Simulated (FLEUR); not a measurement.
# Energy of SnSb along an even scaling of the cell

System: SnSb (Fm-3m, 2 atoms in the cell).
Method: Kohn-Sham DFT of a periodic cell, PBE, all-electron, no spin polarisation (FLEUR MaX-R8.1 (later development tree)).

The 7 runs differ only in the geometry, by an even scaling of the cell at fixed fractional positions. The structure derives from an entry of the Crystallography Open Database.

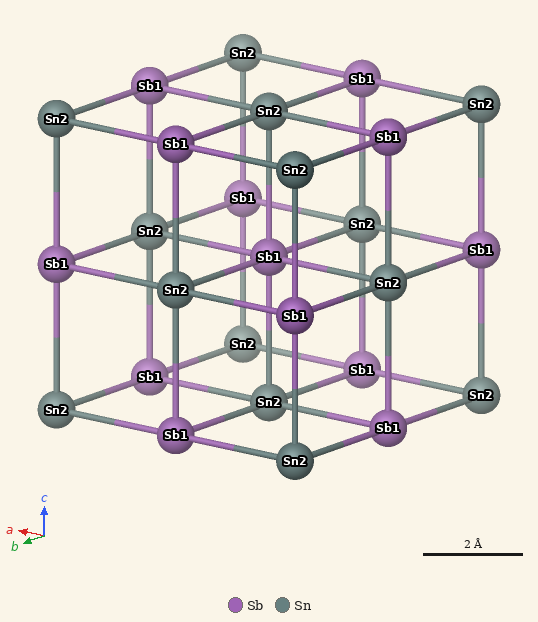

Figure 1. The structure of run 4 (ball-and-stick view of the cell 4 times as large as that of the calculation, set on its symmetry axes, seen at an oblique angle; atoms are numbered from 1 in the order of the input).

## Input of run 4
```
<?xml version="1.0" encoding="UTF-8" standalone="no"?>
<fleurInput fleurInputVersion="0.39">
   <comment>
      SnSb                                                                                                
   </comment>
   <calculationSetup>
      <cutoffs Kmax="3.8" Gmax="11.8" GmaxXC="11.8" numbands="0"/>
      <scfLoop itmax="60" minDistance="0.00001" maxIterBroyd="15" imix="Anderson" alpha="0.05" precondParam="0.0" spinf="2.0" sdNocoIR="T"/>
      <coreElectrons ctail="T" frcor="F" kcrel="0" coretail_lmax="0"/>
      <xcFunctional name="pbe" relativisticCorrections="F"/>
      <magnetism jspins="1"/>
      <soc l_soc="F" theta="0.0" phi="0.0" spav="F"/>
      <expertModes spex="0" secvar="F"/>
      <geometryOptimization l_f="T" forcealpha="1.0" forcemix="BFGS" epsdisp="0.0005" epsforce="0.0002"/>
      <ldaU l_linMix="F" mixParam="0.05" spinf="1.0"/>
   </calculationSetup>
   <cell>
      <bzIntegration valenceElectrons="43.0" mode="hist" fermiSmearingEnergy="0.00183747">
         <kPointListSelection listName="default-1"/>
         <!-- k-points included here -->
         <xi:include xmlns:xi="http://www.w3.org/2001/XInclude" href="kpts.xml"> </xi:include>
      </bzIntegration>
      <!-- symmetry operations included here -->
      <xi:include xmlns:xi="http://www.w3.org/2001/XInclude" href="sym.xml"> </xi:include>
      <bulkLattice scale="1.0">
         <bravaisMatrix>
            <row-1>    0.0000000000000000     5.7920105718989996     5.7920105718989996</row-1>
            <row-2>    5.7920105718989996     0.0000000000000000     5.7920105718989996</row-2>
            <row-3>    5.7920105718989996     5.7920105718989996     0.0000000000000000</row-3>
         </bravaisMatrix>
      </bulkLattice>
   </cell>
   <atomSpecies>
      <species name="Antimony (Sb)" element="Sb" atomicNumber="51">
         <mtSphere radius="2.6" gridPoints="879" logIncrement="0.015"/>
         <atomicCutoffs lmax="11" lnonsphr="8"/>
         <electronConfig flipSpins="F">
            <coreConfig>(1s1/2) (2s1/2) (2p1/2) (2p3/2) (3s1/2) (3p1/2) (3p3/2) (4s1/2) (3d3/2) (3d5/2)</coreConfig>
            <valenceConfig>(4p1/2) (4p3/2) (5s1/2) (4d3/2) (4d5/2) (5p1/2) (5p3/2)</valenceConfig>
            <stateOccupation state="(5p1/2)" spinUp="0.500000" spinDown="0.500000"/>
            <stateOccupation state="(5p3/2)" spinUp="1.000000" spinDown="1.000000"/>
         </electronConfig>
         <energyParameters s="5" p="5" d="5" f="4"/>
         <lo type="SCLO" l="1" n="4" eDeriv="0"/>
         <lo type="SCLO" l="1" n="4" eDeriv="1"/>
         <lo type="SCLO" l="2" n="4" eDeriv="0"/>
         <lo type="SCLO" l="2" n="4" eDeriv="1"/>
         <lo type="SCLO" l="0" n="5" eDeriv="2"/>
         <lo type="SCLO" l="3" n="4" eDeriv="2"/>
      </species>
      <species name="Tin (Sn)" element="Sn" atomicNumber="50">
         <mtSphere radius="2.6" gridPoints="879" logIncrement="0.015"/>
         <atomicCutoffs lmax="11" lnonsphr="8"/>
         <electronConfig flipSpins="F">
            <coreConfig>(1s1/2) (2s1/2) (2p1/2) (2p3/2) (3s1/2) (3p1/2) (3p3/2) (3d3/2) (3d5/2)</coreConfig>
            <valenceConfig>(4s1/2) (4p1/2) (4p3/2) (5s1/2) (4d3/2) (4d5/2) (5p1/2) (5p3/2)</valenceConfig>
            <stateOccupation state="(5p1/2)" spinUp="0.333333" spinDown="0.333333"/>
            <stateOccupation state="(5p3/2)" spinUp="0.666667" spinDown="0.666667"/>
         </electronConfig>
         <energyParameters s="5" p="5" d="4" f="4"/>
         <lo type="SCLO" l="0" n="4" eDeriv="0"/>
         <lo type="SCLO" l="1" n="4" eDeriv="0"/>
         <lo type="SCLO" l="1" n="4" eDeriv="1"/>
         <lo type="SCLO" l="2" n="4" eDeriv="2"/>
         <lo type="SCLO" l="3" n="4" eDeriv="2"/>
      </species>
   </atomSpecies>
   <atomGroups>
      <atomGroup species="Antimony (Sb)">
         <relPos label="                   1">1.000/2.000 1.000/2.000 1.000/2.000</relPos>
         <force calculate="T" relaxXYZ="TTT"/>
      </atomGroup>
      <atomGroup species="Tin (Sn)">
         <relPos label="                   2">.0000000000 .0000000000 .0000000000</relPos>
         <force calculate="T" relaxXYZ="TTT"/>
      </atomGroup>
   </atomGroups>
   <output dos="F" band="F" slice="F">
      <checks vchk="F" cdinf="F"/>
      <bandDOS minEnergy="-.5*Htr" maxEnergy="0.5*Htr" sigma="0.015" storeEVData="T"/>
      <vacuumDOS vacdos="F" integ="F" star="F" nstars="0" locx1="0.0" locy1="0.0" locx2="0.0" locy2="0.0" nstm="0" tworkf="0.0"/>
      <unfoldingBand unfoldBand="F" supercellX="1" supercellY="1" supercellZ="1"/>
      <plotting iplot="0" polar="F">
         <plot TwoD="T" vec1="  1.0  0.0  0.0" vec2="  0.0  1.0  0.0" vec3="  0.0  0.0  1.0" zero="  0.0  0.0  0.0" file="plot"/>
      </plotting>
      <chargeDensitySlicing numkpt="0" minEigenval="0.0" maxEigenval="0.0" nnne="0" pallst="F"/>
      <specialOutput eonly="F"/>
      <moessbauerParams electricFieldGradient="T" isomerShift="T" coreHyperfine="T" valenceHyperfine="T"/>
      <magneticCircularDichroism mcd="F" energyLo="-10.0" energyUp="0.0"/>
   </output>
  <!-- We include the file relax.xml here to enable relaxations (see documentation) -->
  <xi:include xmlns:xi="http://www.w3.org/2001/XInclude" href="relax.xml"> <xi:fallback/> </xi:include>
</fleurInput>
```

Command:
```bash
inpgen -f crystal.txt -profile fastHighL; fleur_MPI
```

Run 2 has the same physical settings and fractional positions; its lattice vectors (Å) are:
```
   0.000000    3.023576    3.023576
   3.023576    0.000000    3.023576
   3.023576    3.023576    0.000000
```

## Results, with one run withheld

```tsv
run	volume per atom (Å³)	free energy per atom, from the lowest run given (meV)
1	27.066	42.11
2	27.642	?
3	28.217	11.62
4	28.793	3.78
5	29.369	0.09
6	29.945	0.00
7	30.521	3.41
```

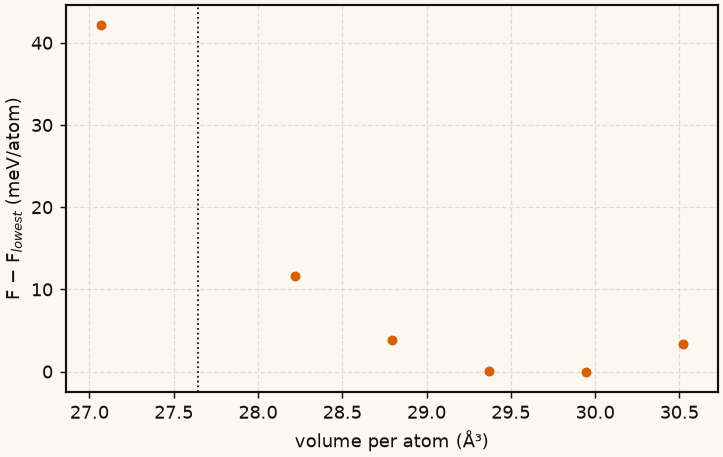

Figure 2. Free energy per atom of the runs given; the dotted line marks run 2.

Estimate the energy of run 2 from the others.

A cubic polynomial in V^(−2/3) (the Birch–Murnaghan form), fitted to the 6 runs given, misses them by at most 0.06 meV per atom. With x = V^(−2/3) − 0.10607 Å⁻², it reads F = 2.3712 + 3280 x + 9.8431e+05 x² + 4.6991e+06 x³ (meV per atom). At run 2 it gives 24.22 meV per atom, and the run itself gives 24.26. The fit has its minimum at 29.652 Å³ per atom, where V d²F/dV² gives 50.3 GPa: the bulk modulus at this level, since symmetry fixes the shape and the positions.

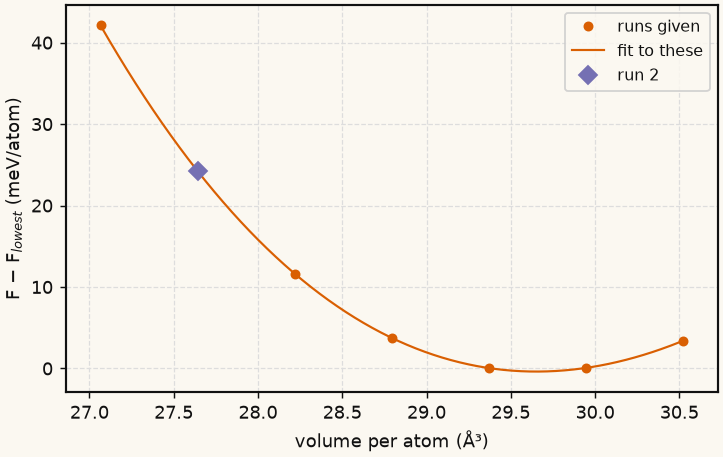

Figure 3. The fit and the withheld run.

## Output (run 2)
```
Welcome to FLEUR        (www.flapw.de)
      MaX-Release 8.1          (www.max-centre.eu)

 ========== k-point set info ==========
 Selected k-point list: default-1
 k-point list type: mesh
 8 x 8 x 8
 Number of k points: 29

 ------------Calculation Setup---------------------------
 Number of MPI-tasks      :            1
 Number of PE/node        :            1
 Number of OMP-threads    :            1
 Most efficient MPI parallelization for:
           1          29
 Additional eigenvalue parallelization possible
 Number of basis functions:          444
 Approximate size of matrices (H+S) per k-point:         0.003 GB
 --------------------------------------------------------

 Iteration:     1   Distance:       4.75214199 me/bohr^3

 Iteration:     2   Distance:       4.45514220 me/bohr^3

 Iteration:     3   Distance:       1.58126531 me/bohr^3

 Iteration:     4   Distance:       0.41709390 me/bohr^3

 Iteration:     5   Distance:       0.33527727 me/bohr^3

 Iteration:     6   Distance:       0.05812275 me/bohr^3

 Iteration:     7   Distance:       0.01428318 me/bohr^3

 Iteration:     8   Distance:       0.01308278 me/bohr^3

 Iteration:     9   Distance:       0.00240976 me/bohr^3

 Iteration:    10   Distance:       0.00034003 me/bohr^3

 Iteration:    11   Distance:       0.00022394 me/bohr^3

 Iteration:    12   Distance:       0.00002942 me/bohr^3

 Iteration:    13   Distance:       0.00001891 me/bohr^3

 Iteration:    14   Distance:       0.00000168 me/bohr^3

 ********************************************************************
 Run finished successfully
 Stop message:
   all done
 ********************************************************************
```

Wall times with 2 atoms in the input: PBE equation of state (6 runs), 29 to 30 s each; PBE single point, 58 s. They ran on one thread of Intel Xeon Platinum 8488C (Sapphire Rapids). Each time covers all that its run computed. The hosts were shared with other jobs, which can slow a run.
